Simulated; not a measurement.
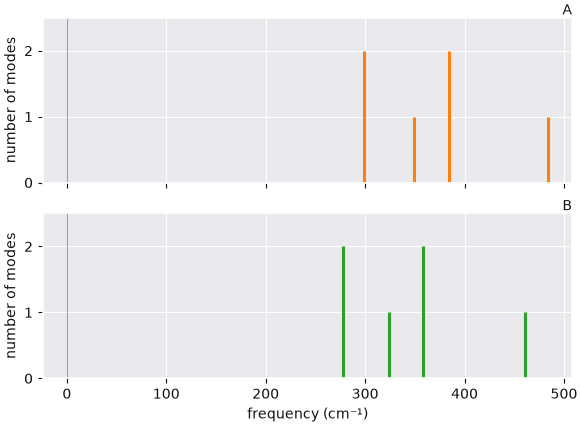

The figure compares two calculations of the zone-centre optical phonon frequencies (the three acoustic modes are left out). The first is for Si₂W, space group I4/mmm (No. 139).

Cell as given: a = 4.436 Å, b = 4.436 Å, c = 4.436 Å, α = 138.65°, β = 138.65°, γ = 59.92°; 3 atoms.

How it was computed, with an electronic-structure code: harmonic phonon frequencies at the zone centre with atoms at rest in the given cell, without the long-range term of polar modes, the three translations left out, imaginary frequencies are negative; plane waves with PAW datasets, Γ-centred k mesh. Level: PBE, no spin polarisation.

```tsv
setting	value
wave cutoff	420 eV
k mesh	18×18×18
occupations	Fermi–Dirac
smearing width	0.15 eV
pressure	22 GPa
phonon method	linear response
```

In the second, the cell is expanded by 3.9 % in volume, to 13.07 Å³/atom, with shape and atoms relaxed (pressure 11 GPa against 22).

### Which of A and B is the second calculation, and what did the change do?

B. The highest mode falls from 484.3 to 460.3 cm⁻¹ (−5.0 %) and the lowest optical mode falls from 298.4 to 277.5 cm⁻¹ (−7.0 %). The shift of the highest mode amounts to a Grüneisen parameter of 1.32.

For both, limits of the calculation: metal sensitive to the k mesh.

Cost: two timed runs behind this (PBE phonon) took 4.4 min of wall time each, on one thread of Intel Xeon Platinum 8259CL (Skylake/Cascade Lake). Launch command: `dft run input.yaml --threads 1 --pin off --max-ram 3072MiB --backend cpu --events-out ev --progress --plain --runs-dir out`. The hosts were shared, and the program was a development build.
